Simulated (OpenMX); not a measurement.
## Energy of WSi2 along an even scaling of the cell

System: WSi2 (I4/mmm, 3 atoms in the cell).
Method: Kohn-Sham DFT of a periodic cell, LDA, OpenMX 2013 LDA set, no spin polarisation (OpenMX 3.8.5).

The 7 runs differ only in the geometry, by an even scaling of the cell at fixed fractional positions. The structure derives from an entry of the Crystallography Open Database.

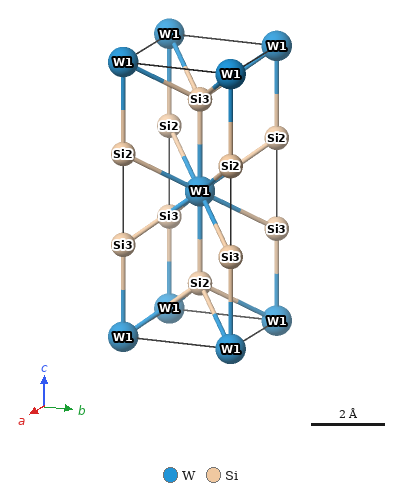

Figure 1. The structure of run 4 (ball-and-stick view of the cell 2 times as large as that of the calculation, set on its symmetry axes, seen slightly off an axis; atoms are numbered from 1 in the order of the input). An atom can appear more than once, as a periodic image.

**Input of run 4**
```
System.CurrrentDirectory             ./
System.Name                          Si2W
DATA.PATH                            ./DFT_DATA13
level.of.stdout                      1
level.of.fileout                     1
Species.Number                       2
<Definition.of.Atomic.Species
  W   W7.0-s3p2d2f1          W_CA13
  Si  Si7.0-s2p2d1           Si_CA13
Definition.of.Atomic.Species>

Atoms.Number                         3
Atoms.SpeciesAndCoordinates.Unit     FRAC
<Atoms.SpeciesAndCoordinates
    1  W     0.0000000000    0.0000000000    0.0000000000   6.000  6.000
    2  Si    0.6653000000    0.6653000000    0.0000000000   2.000  2.000
    3  Si    0.3347000000    0.3347000000    0.0000000000   2.000  2.000
Atoms.SpeciesAndCoordinates>

Atoms.UnitVectors.Unit               Ang
<Atoms.UnitVectors
    -1.6069000000    1.6069000000    3.9149500000
     1.6069000000   -1.6069000000    3.9149500000
     1.6069000000    1.6069000000   -3.9149500000
Atoms.UnitVectors>

scf.XcType                           LDA
scf.SpinPolarization                 off
scf.ElectronicTemperature            580.226
scf.energycutoff                     400.0
scf.maxIter                          100
scf.EigenvalueSolver                 band
scf.Kgrid                            13 13 13
scf.Mixing.Type                      rmm-diisk
scf.Init.Mixing.Weight               0.05
scf.Min.Mixing.Weight                0.001
scf.Max.Mixing.Weight                0.3
scf.Mixing.History                   25
scf.Mixing.StartPulay                8
scf.criterion                        1.0e-8
scf.stress.tensor                    on
MD.Type                              nomd
Band.dispersion                      on
Band.Nkpath                          11
<Band.kpath
   13   0.000000  0.000000  0.000000    0.000000  0.000000  0.500000  G X
    4   0.000000  0.000000  0.500000   -0.084236  0.084236  0.500000  X Y
    8  -0.084236  0.084236  0.500000   -0.292118  0.292118  0.292118  Y S
   11  -0.292118  0.292118  0.292118    0.000000  0.000000  0.000000  S G
    7   0.000000  0.000000  0.000000    0.500000  0.500000 -0.500000  G Z
    8   0.500000  0.500000 -0.500000    0.292118  0.707882 -0.292118  Z S1
    4   0.292118  0.707882 -0.292118    0.000000  0.500000  0.000000  S1 N
    9   0.000000  0.500000  0.000000    0.250000  0.250000  0.250000  N P
    4   0.250000  0.250000  0.250000    0.500000  0.500000 -0.084236  P Y1
   11   0.500000  0.500000 -0.084236    0.500000  0.500000 -0.500000  Y1 Z
    4   0.000000  0.000000  0.500000    0.250000  0.250000  0.250000  X P
Band.kpath>
```

Command:
```bash
openmx Si2W.dat -nt 1 > Si2W.std
```

Lattice vectors (Å) and fractional positions of run 4:
```
  -1.606900    1.606900    3.914950
   1.606900   -1.606900    3.914950
   1.606900    1.606900   -3.914950
W   0.000000  0.000000  0.000000
Si  0.665300  0.665300 -0.000000
Si  0.334700  0.334700  0.000000
```

Run 5 has the same physical settings and fractional positions; its lattice vectors (Å) are:
```
  -1.617542    1.617542    3.940878
   1.617542   -1.617542    3.940878
   1.617542    1.617542   -3.940878
```

**Results, with one run withheld**

| run | volume per atom (Å³) | free energy per atom, from the lowest run given (meV) |
| --- | --- | --- |
| 1 | 12.670 | 17.36 |
| 2 | 12.939 | 4.08 |
| 3 | 13.209 | 0.00 |
| 4 | 13.479 | 4.18 |
| 5 | 13.748 | ? |
| 6 | 14.018 | 33.95 |
| 7 | 14.287 | 58.02 |

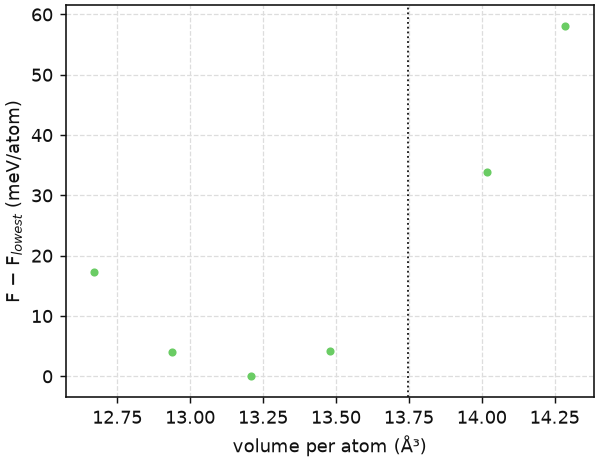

Figure 2. Free energy per atom of the runs given; the dotted line marks run 5.

What should run 5 give?

A cubic polynomial in V^(−2/3) (the Birch–Murnaghan form), fitted to the 6 runs given, misses them by at most 0.01 meV per atom. With x = V^(−2/3) − 0.17713 Å⁻², it reads F = 2.4682 − 2620.5 x + 6.9159e+05 x² + 7.9814e+05 x³ (meV per atom). At run 5 it gives 15.73 meV per atom, and the run itself gives 15.79. The fit has its minimum at 13.202 Å³ per atom, where V d²F/dV² gives 241 GPa. Cell shape and fractional positions are held, so this is the stiffness under even scaling; the relaxed bulk modulus wasn't computed.

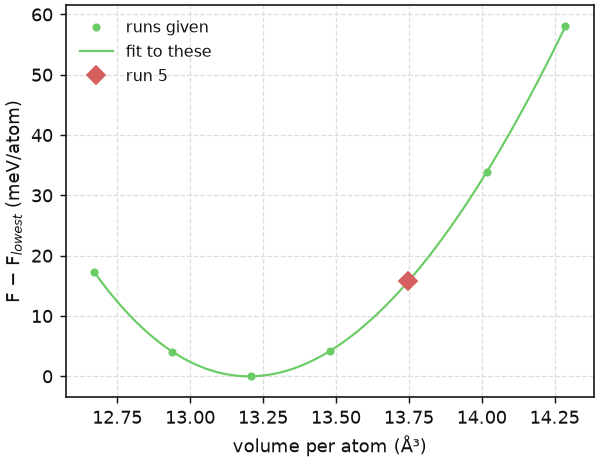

Figure 3. The fit and the withheld run.

**Some lines of the output (run 5)**
```
[...]
  Cell_Volume =    278.330366667795 (Bohr^3)
        Total energy (Hartree) at MD = 1
   kloop=0
   kloop=1
   kloop=1098
```

Notes: Spin–orbit coupling is left out, which matters for W. With a small basis of atomic orbitals these values can differ much from converged plane-wave results.

Wall-clock times with 3 atoms in the input: LDA single point (6 runs), 4.9 to 5.3 min each; LDA band structure, 6.2 min. They ran on one thread of Intel Xeon 6975P-C (Granite Rapids). Each time covers all that its run computed. The hosts were shared with other jobs.
